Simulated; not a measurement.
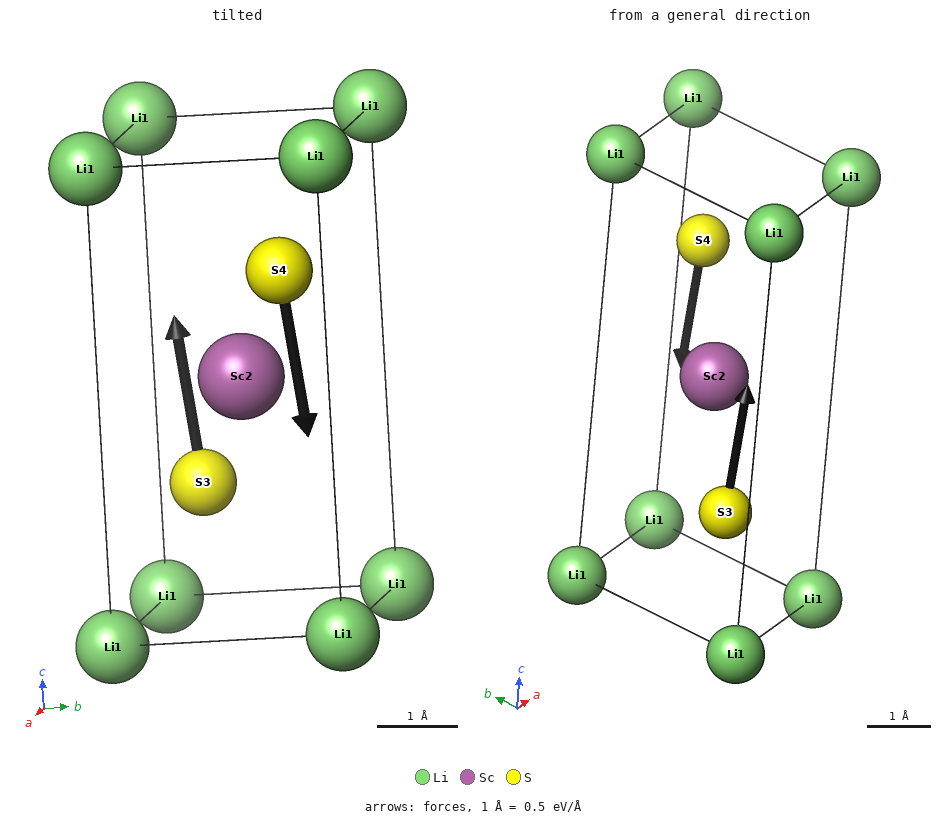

Shown here is a spheres-only view of the crystal, taken slightly off an axis and from a general direction. Atoms at the boundary of the cell (the run's own, in a reduced setting) (the box) are drawn once for each face, edge or corner they touch. The arrows are the computed forces on the atoms.

System: LiScS2. Theory: DFT r2SCAN, scalar-relativistic, plane waves, PAW. Numerical settings: a kinetic-energy cutoff of 500 eV, k-points about 0.21 Å⁻¹ apart, Gaussian smearing of 0.02 eV, no spin polarisation.

Are the forces small enough to call this converged?

Answer. No. The atoms still feel forces of up to about 0.88 eV/Å, far above a usual threshold of 0.01 to 0.03 eV/Å.

Which atom is furthest from force balance?

Answer. S3 and S4, about 0.88 eV/Å.

Its origin is a structure listed in the Materials Project. The cell was then strained or its atoms displaced on purpose. The program was used for an electronic-structure calculation on it.

The r2SCAN single point behind this (4 atoms in its input) needed 19 s (wall time) on one thread (processor not recorded). The program was a development build.
